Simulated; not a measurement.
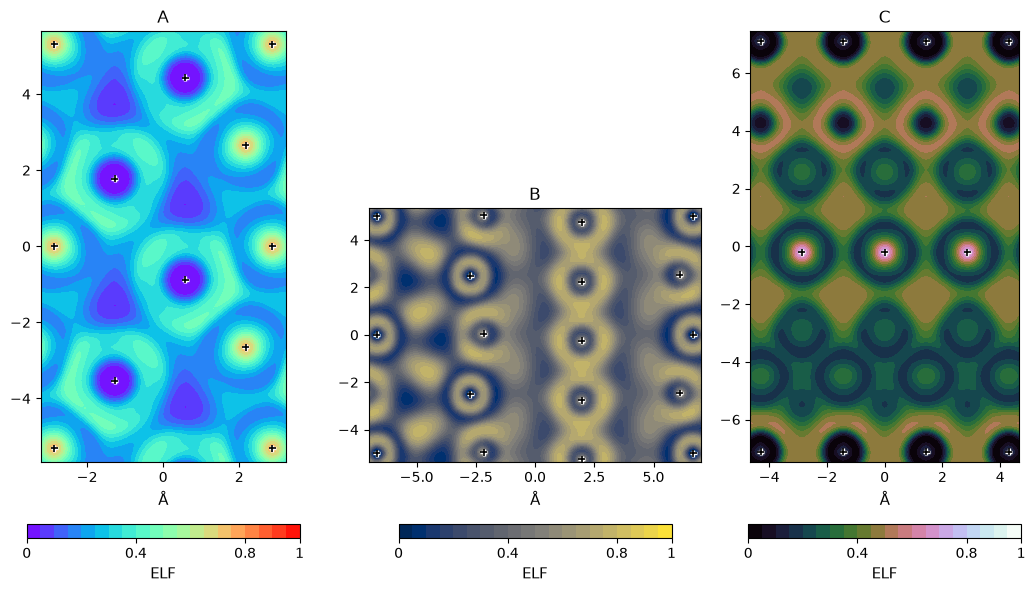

The electron localisation function of 3 systems, each on a plane through atoms (crosses mark nuclei in the plane).

Method: DFT PBEsol, scalar-relativistic, plane waves, PAW.

System 1: NiGe, the (100) plane of the conventional cell. Space group Pmc2₁; changed on purpose from its base cell (all Ni atoms moved +0.087 Å, as atom 1 along Cartesian [1 0 0]); not relaxed (largest force 0.7 eV/Å); computed without spin polarisation.

```cif
data_structure
_symmetry_space_group_name_H-M 'P 1'
_symmetry_Int_Tables_number 1
_cell_length_a 3.4400
_cell_length_b 5.7393
_cell_length_c 5.3108
_cell_angle_alpha 90.000
_cell_angle_beta 90.000
_cell_angle_gamma 90.000
_cell_volume 104.85
loop_
_atom_site_label
_atom_site_type_symbol
_atom_site_fract_x
_atom_site_fract_y
_atom_site_fract_z
_atom_site_occupancy
Ni1 Ni 0.00000 0.93887 0.99054 1
Ni2 Ni 0.50000 0.56113 0.97651 1
Ni3 Ni 0.50000 0.43887 0.47651 1
Ni4 Ni 0.00000 0.06113 0.49054 1
Ge1 Ge 0.00000 0.33840 0.18836 1
Ge2 Ge 0.50000 0.16160 0.81164 1
Ge3 Ge 0.50000 0.83840 0.31164 1
Ge4 Ge 0.00000 0.66160 0.68836 1
```

System 2: TiSi2, the (101̄) plane of the conventional cell. Space group Cc; a cell that goes back to a database of computed crystals (as listed there, or changed since), not necessarily the ambient phase; not relaxed (largest force 0.8 eV/Å); computed without spin polarisation.

```
Ti Si
1.0
     3.51705    0.00000    0.00000
     0.00000   13.34825    0.00000
     0.00000    0.00000    3.55562
Ti Si
4 8
Direct
  0.01150 0.10248 0.76131
  0.51150 0.60248 0.76131
  0.01150 0.89752 0.26131
  0.51150 0.39752 0.26131
  0.02061 0.44001 0.77050
  0.52061 0.94001 0.77050
  0.02061 0.55999 0.27050
  0.52061 0.05999 0.27050
  0.45979 0.25028 0.71023
  0.95979 0.75028 0.71023
  0.45979 0.74972 0.21023
  0.95979 0.24972 0.21023
```

System 3: Al2Ni3, the (101) plane of the conventional cell. Space group P4/mmm; a cell that goes back to a database of computed crystals (as listed there, or changed since), not necessarily the ambient phase; spin-polarised.

> Which map belongs to which system?

Panel A is system 1, NiGe: the plane holds Ni and Ge. Ni–Ge (2.39 Å): the ELF is about 0.40 at the midpoint. Panel B is system 2, TiSi2: the plane holds Ti and Si. Ti–Si (2.52 Å): the ELF peaks at about 0.75 in the valence shell of Si, 0.9 Å from its nucleus, and is about 0.40 at the midpoint. Panel C is system 3, Al2Ni3: the plane holds Al and Ni.

Wall-clock times: PBEsol single point (2 runs, 6 to 8 atoms), 26 to 46 s each; PBEsol cell relaxation (10 atoms), 5.1 min. They ran on 2 threads of various AMD EPYC, Arm Neoverse and Intel Xeon processors. Launch command: `dft run input.yaml --threads 2 --pin off --max-ram 5120MiB --backend cpu --events-out ev --progress --plain --runs-dir out`. The times give a sense of scale, and aren't a controlled comparison. The hosts were shared with other jobs. The program was a development build.
